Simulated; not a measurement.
**What a change does: band-structure calculation on ZrS$_{2}$**

System: ZrS$_{2}$ (3 atoms in the cell).
Method of run A: DFT, HSE06, plane waves, PAW, no spin polarisation.

The structure derives from a Materials Project entry. The geometry comes from this level: r2scan-rvv10. Text and figures count atoms from 1; the logs count them from 0 in places.

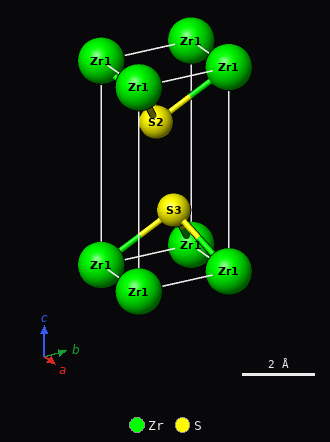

Fig. 1: The input geometry (ball-and-stick view of the cell of the calculation, seen slightly off an axis; atoms are numbered from 1 in the order of the input). Near neighbours in the crystal (not all of them lie inside the picture): Zr has 6 S at 2.57 Å; S has 3 Zr at 2.57 Å.

Input file, run A:
```yaml
crystal:
  lattice:
    - [3.6743619257, 0.0, 0.0]
    - [-1.8371809629, 3.1820907704, 0.0]
    - [0.0, 0.0, 5.8571358029]
  atoms:
    - { symbol: Zr, position: [0.0, 0.0, 0.0] }
    - { symbol: S, position: [0.6666666667, 0.3333333333, 0.7537648221] }
    - { symbol: S, position: [0.3333333333, 0.6666666667, 0.2462351779] }
kpoints:
  mp_grid: { grid: [6, 6, 4] }
  band_path:
    path:
      - [0.0, 0.0, 0.0]
      - [0.5, 0.0, 0.0]
      - [0.3333333333, 0.3333333333, 0.0]
      - [0.0, 0.0, 0.5]
      - [0.5, 0.0, 0.5]
      - [0.3333333333, 0.3333333333, 0.5]
      - [-0.088542, 0.041667, 0.0]
      - [0.0, 0.5, 0.5]
    npoints: 1
hamiltonian:
  xc: hse06
scf:
  occupations: { method: fixed }
  n_extra_bands: 4
output:
  forces: true
  stress: true
  eigenvalues: true
```

Launched with:
```bash
dft run input.yaml --threads 2 --pin off --max-ram 4608MiB --backend cpu --events-out ev --progress --plain --runs-dir out
```

Hardware: 2 threads of Arm Neoverse V1, 24 GiB of memory available, shared host.

Output, shortened to warnings, some set-up lines, iterations and results (run A):
```
Warning: output.stress: scf.convergence.dr2_threshold = 1e-7 eV (the SCF's general default) is looser than the 3e-10 eV advised for a printed stress (1e-10 eV for each atom of the cell: 3). What an SCF threshold leaves in a stress goes as its square root, and in the free energy as the threshold itself, and one threshold admits the most on a small cell: of the crystals measured, under no hybrid …
Warning: output.stress: scf.exx.energy_threshold = 1e-6 eV is looser than the 3e-8 eV advised for a stress under a hybrid functional (1e-8 eV for each atom of the cell: 3). Every SCF of the exchange loop can meet its threshold on dr2 while the loop round them stops early: no threshold on dr2 bounds what that leaves in the stress. Set scf.exx.energy_threshold to 3e-8 eV or tighter. The threshold …
Basis set: ecut = 420 eV, 1339 PW (Γ), exchange–correlation on 50×50×80 points (8 copies of the dense FFT grid, shifted against one another)
Symmetry: 12 space group operations
k-points: 24 of 144
Initial density: superposition of atomic densities (neutral atoms: chi_scale 0, normalization atom), corrected by the library's trained network
[...]
SCF iter   1: F=—  HF=-5992.604690 eV  |F-HF|=—  |Δ(HF+E_count)|=         —  Δρ=1.49e-3  dr2=1.79e-3  ethr=1.77e-3  ⟨swp⟩=5.8  Hψ=1685  notcnv=0
SCF iter   2: F=—  HF=-5992.605365 eV  |F-HF|=—  |Δ(HF+E_count)|=   6.76e-4  Δρ=7.32e-4  dr2=7.90e-4  ethr=7.48e-6  ⟨swp⟩=4.9  Hψ=1454  notcnv=0  defer=6
SCF iter   3: F=—  HF=-5992.605362 eV  |F-HF|=—  |Δ(HF+E_count)|=   3.92e-6  Δρ=5.18e-4  dr2=2.69e-4  ethr=3.29e-6  ⟨swp⟩=3.5  Hψ=1045  notcnv=0
SCF iter   4: F=-5992.605432 eV  HF=-5992.605405 eV  |F-HF|=2.67e-5  |Δ(HF+E_count)|=   4.39e-5  Δρ=2.45e-4  dr2=3.64e-5  ethr=1.12e-6  ⟨swp⟩=2.6  Hψ=881  notcnv=0
SCF 1 stopped early in 4 iterations: F = -5992.605432 eV  dr2 = 3.64e-5
[... 9 lines ...]
SCF iter   2: F=—  HF=-5996.278370 eV  |F-HF|=—  |Δ(HF+E_count)|=   9.92e-8  Δρ=1.30e-5  dr2=7.18e-8  ethr=1.90e-9  ⟨swp⟩=3.9  Hψ=1240  notcnv=0
SCF iter   3: F=—  HF=-5996.278370 eV  |F-HF|=—  |Δ(HF+E_count)|=   1.79e-7  Δρ=3.67e-6  dr2=8.35e-9  ethr=2.09e-10  ⟨swp⟩=4.5  Hψ=1189  notcnv=0
SCF iter   4: F=—  HF=-5996.278370 eV  |F-HF|=—  |Δ(HF+E_count)|=   2.23e-9  Δρ=4.93e-7  dr2=6.90e-10  ethr=2.96e-11  ⟨swp⟩=3.0  Hψ=1093  notcnv=0
SCF iter   5: F=-5996.278370 eV  HF=-5996.278370 eV  |F-HF|=4.62e-10  |Δ(HF+E_count)|=   4.81e-9  Δρ=6.62e-7  dr2=5.71e-10  ethr=1.00e-12  ⟨swp⟩=5.8  Hψ=1395  notcnv=0
SCF 3 converged in 5 iterations: F = -5996.278370 eV  dr2 = 5.71e-10
  Residual-converged pass: ⟨swp⟩=2.2  Hψ=761  notcnv=0  max |occ|·‖R‖ = 5.1e-7 eV (tolerance 5.4e-7 eV)  dr2=5.71e-10  dr2_onsite=7.94e-12  max |Δocc| = 0.0e0
hybrid outer 2: dexx = +2.527e-7 eV, tail = 3.86e-9 eV, Δε = 7.39e-4 eV (about 1.44e-5 eV left of the loop's levels), ΔF = 3.66e-3 eV/Å (tail 2.93e-4)
the search or the solves at the SCF's close seem to have found levels that the self-consistency loop had missed (the run counts 1). By its estimate they hold under 1e-12 electrons; where the run keeps them, the occupations were computed again with them
NSCF: frozen V_eff on 8 k-points
hybrid SCF converged: 2 outer / 12 inner (+4 warm-up), last move |dexx| = 2.53e-7 eV, tail = 3.86e-9 eV
Stability not checked: this state was not tested for a lower state beside it, because the functional holds exact exchange (a hybrid, or Hartree-Fock), whose exchange loop this test does not read (fock_operator; see scf.lower_state_search)
Free energy (F): -5996.278370 eV
Frozen-core exchange: fock
Harris-Foulkes:  -5996.278370 eV  (|F-HF|=4.62e-10)
Internal energy: -5996.278370 eV  (E = F + TS)
E sigma→0 (E₀):  -5996.278370 eV
Fermi energy:    6.558730 eV
--- Per-component energies (eV) ---
  E_band       = -205.927701
  E_kinetic    = 545.327427
  E_local      = -1293.189965  (includes V_loc(G=0)·N_el)
  E_nonlocal   = 132.924360
  E_hartree    = 449.968588
  E_xc         = -286.491835
  E_vxc        = -293.493348  (∫ρ·V_xc dr)
  E_exx        = -54.102043  (= α·E_x^exact, valence–valence)
  E_paw        = -4173.007914  (= ΣΔE_a)
  E_vpaw       = -89.230070  (= ΣTr[D̂ρ^β])
  E_aug_tail   = 0.000026  (compensation charges beyond the density's cutoff)
  E_ewald      = -1317.126218
  E_core_change = -0.580796  (= ΣΔE_core)
  E_smearing   = -0.000000  (= −TS)
  E_closure    = -0.000000  (closes the sum)
  Σ components = -5996.278370   (vs F -5996.278370, Δ=0.00e0)
--- Forces (eV/Å), atoms counted from 1 ---
  atom   1  Zr    -0.00000000     0.00000000    -0.00000000
  atom   2  S     -0.00000000     0.00000000     0.18911779
  atom   3  S      0.00000000     0.00000000    -0.18911779
  max |Σ_I F_I| component: 5.55e-17 eV/Å
--- Stress (GPa, compression-positive) ---
       -0.117677       0.000000      -0.000000
        0.000000      -0.117677      -0.000000
       -0.000000      -0.000000       0.524470
  P = ⅓ Tr σ = 0.0964 GPa (0.964 kbar)
```

For run B the input was changed thus:
```diff
-  mp_grid: { grid: [6, 6, 4] }
+  mp_grid: { grid: [12, 12, 4] }
-  xc: hse06
+  xc: lda
```

Predict how the results change.

The total energies belong to different methods, so their difference says nothing on which is more stable or more accurate. The gap on the mesh goes from 1.68 to 0.76 eV. The pressure goes from 0.10 to −4.04 GPa. The largest force goes from 0.189 to 0.273 eV/Å. The functional changes from HSE06 to LDA. The SCF takes 6 iterations against 16. The irreducible k-points go from 24 to 69. On the same kind of shared host run B took about 0.027 times as long.

Output, shortened to warnings, some set-up lines, iterations and results (run B):
```
Basis set: ecut = 420 eV, 1339 PW (Γ)
Symmetry: 12 space group operations
k-points: 69 of 576
Initial density: superposition of atomic densities (neutral atoms: chi_scale 0, normalization atom), corrected by the library's trained network
[...]
SCF iter   1: F=—  HF=-5821.235319 eV  |F-HF|=—  |Δ(HF+E_count)|=         —  Δρ=6.79e-3  dr2=4.97e-2  ethr=1.77e-3  ⟨swp⟩=4.3  Hψ=5371  notcnv=0  defer=93
SCF iter   2: F=—  HF=-5821.226328 eV  |F-HF|=—  |Δ(HF+E_count)|=   8.99e-3  Δρ=2.94e-3  dr2=2.96e-3  ethr=2.07e-4  ⟨swp⟩=2.0  Hψ=1796  notcnv=0  defer=134
SCF iter   3: F=—  HF=-5821.225860 eV  |F-HF|=—  |Δ(HF+E_count)|=   4.68e-4  Δρ=1.37e-3  dr2=8.44e-4  ethr=1.23e-5  ⟨swp⟩=1.0  Hψ=1105  notcnv=0  defer=134
SCF iter   4: F=—  HF=-5821.225748 eV  |F-HF|=—  |Δ(HF+E_count)|=   1.12e-4  Δρ=1.54e-4  dr2=2.87e-5  ethr=3.52e-6  ⟨swp⟩=1.7  Hψ=1417  notcnv=0
SCF iter   5: F=—  HF=-5821.225751 eV  |F-HF|=—  |Δ(HF+E_count)|=   3.12e-6  Δρ=4.32e-5  dr2=1.62e-6  ethr=1.20e-7  ⟨swp⟩=2.7  Hψ=1732  notcnv=0
SCF iter   6: F=-5821.225752 eV  HF=-5821.225752 eV  |F-HF|=1.64e-8  |Δ(HF+E_count)|=   8.13e-7  Δρ=6.52e-6  dr2=3.86e-8  ethr=4.17e-10  ⟨swp⟩=5.5  Hψ=5728  notcnv=0
SCF 1 converged in 6 iterations: F = -5821.225752 eV  dr2 = 3.86e-8
NSCF: frozen V_eff on 8 k-points
SCF converged after 6 iterations
Free energy (F): -5821.225752 eV
Harris-Foulkes:  -5821.225752 eV  (|F-HF|=1.64e-8)
Internal energy: -5821.225752 eV  (E = F + TS)
E sigma→0 (E₀):  -5821.225752 eV
Fermi energy:    6.857840 eV
--- Per-component energies (eV) ---
  E_band       = -171.312507
  E_kinetic    = 546.669670
  E_local      = -1307.089842  (includes V_loc(G=0)·N_el)
  E_nonlocal   = 140.830846
  E_hartree    = 454.140769
  E_xc         = -353.311297
  E_vxc        = -366.444658  (∫ρ·V_xc dr)
  E_paw        = -3986.016501  (= ΣΔE_a)
  E_vpaw       = -93.562886  (= ΣTr[D̂ρ^β])
  E_aug_tail   = 0.000026  (compensation charges beyond the density's cutoff)
  E_ewald      = -1317.126218
  E_core_change = 0.676796  (= ΣΔE_core)
  E_smearing   = -0.000000  (= −TS)
  E_closure    = 0.000000  (closes the sum)
  Σ components = -5821.225752   (vs F -5821.225752, Δ=0.00e0)
--- Forces (eV/Å), atoms counted from 1 ---
  atom   1  Zr    -0.00000000    -0.00000000     0.00000000
  atom   2  S     -0.00000000     0.00000000     0.27293741
  atom   3  S      0.00000000    -0.00000000    -0.27293741
  max |Σ_I F_I| component: 5.55e-17 eV/Å
--- Stress (GPa, compression-positive) ---
       -4.576386       0.000000      -0.000000
        0.000000      -4.576386      -0.000000
       -0.000000      -0.000000      -2.972816
  P = ⅓ Tr σ = -4.0419 GPa (-40.419 kbar)
```

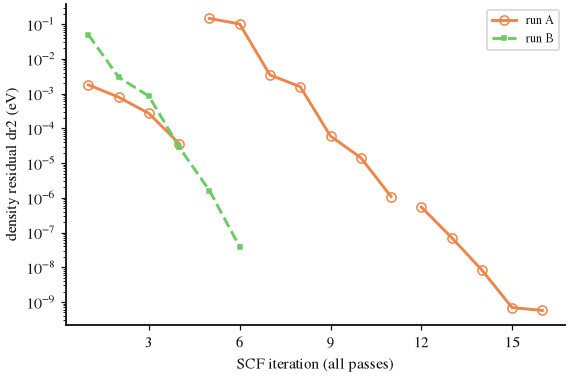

Fig. 2: Convergence of the two runs: density residual dr2 against the SCF iteration. A break in a curve parts two SCF passes. Run A takes 16 iterations in all, and run B takes 6.

The two runs side by side:

```tsv
quantity	run A	run B
outcome	converged	converged
free energy per atom (eV)	−1998.7595	−1940.4086
gap on the mesh (eV)	1.68	0.76
pressure (GPa)	0.10	−4.04
largest force (eV/Å)	0.189	0.273
SCF iterations	16	6
irreducible k-points	24	69
plane waves at Γ	1339	1339
wall time (shared host)	98 s	2.6 s
```

For run A: Warnings: the exchange loop's threshold is looser than advised for the stress; the SCF threshold is looser than advised for the printed stress.
